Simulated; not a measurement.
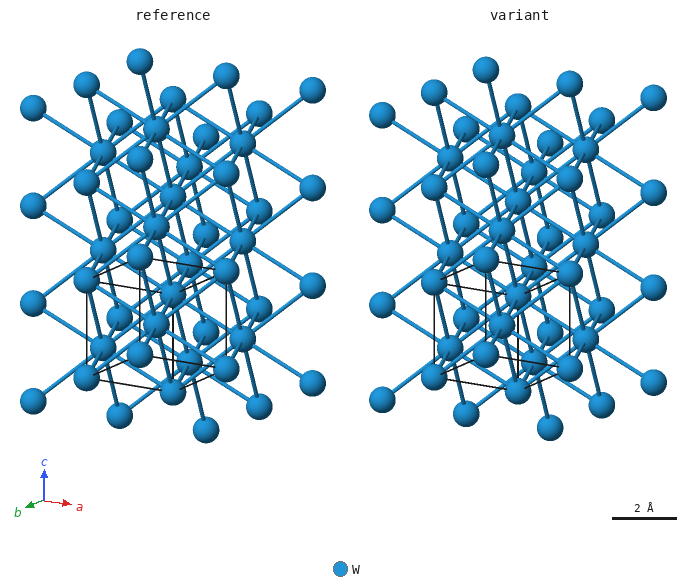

Left: a symmetric starting cell of W. Right: the same structure after one change, at the same scale. The picture is a ball-and-stick view of the conventional cell (2 times the calculation's cell), repeated 2 × 2 × 3 with one cell outlined, seen from a free direction. Lengths and directions refer to the drawn axes.

These are results of an electronic-structure code, DFT PBEsol, scalar-relativistic, plane waves, PAW, not measurements. Set-up: plane-wave cutoff 420 eV; k-point mesh 18 × 18 × 18; occupations gaussian; smearing width 0.1 eV; no spin polarisation.

Which change leads from the left to the right?

All lengths are scaled by −2.9 % (volume −8.4 %), the atoms keeping their fractional coordinates. No relaxation follows. The starting cell wasn't computed here and needn't be at equilibrium, so the pressure needn't be due to the change alone.

What does the change do?

Near-neighbour distances before and after: W–W 2.767 → 2.687 Å. The space group stays Im-3m (No. 229). The pressure is 17.9 GPa (not all of it need come from the change, since the unchanged cell can be under pressure at this level too). All forces vanish by symmetry.

Cost: the PBEsol single point behind this needed 6.4 s (wall time) on one thread (processor not recorded). Launch command: `dft run input.yaml --threads 1 --pin off --max-ram 1331MiB --backend cpu --events-out ev --progress --plain --runs-dir out`. The program was a development build.
